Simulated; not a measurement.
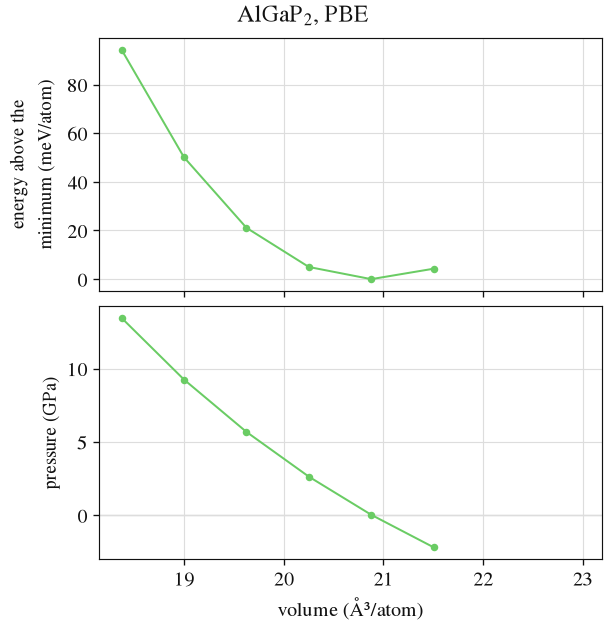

Plotted: energy above the minimum and pressure against volume for AlGaP₂, space group P-4m2 (No. 115).

Cell as given: a = 3.896 Å, b = 3.896 Å, c = 5.502 Å, α = 90.00°, β = 90.00°, γ = 90.00°; 4 atoms.

Computed with an electronic-structure code: third-order Birch-Murnaghan fit to density functional energies at scaled volumes of the given relaxed cell, shape and atoms relaxed at each volume; energies count from the fitted minimum; plane waves with PAW datasets, Γ-centred k mesh. Level: PBE, no spin polarisation.

```csv
setting,value
wave cutoff,420 eV
k mesh,8×8×6
occupations,Gaussian
smearing width,0.02 eV
```

The points at volume 22.132 Å³/atom and 22.967 Å³/atom are left out of the plot. What values does the calculation give there?

```json
{"volume (Å³/atom)": "22.132", "energy above the minimum (meV/atom)": "16.6", "pressure (GPa)": "-4.07"}
{"volume (Å³/atom)": "22.967", "energy above the minimum (meV/atom)": "43.4", "pressure (GPa)": "-6.14"}
```

Wall time of the runs with 4 atoms in the input, where recorded: PBE cell relaxation, 13 s on one thread of AMD EPYC 9R45 (Zen 5); PBE fixed-volume relaxation (7 runs), 26 to 31 s each on one thread of Arm Neoverse V2. This isn't a like-for-like benchmark. The hosts were shared, and the program was a development build.
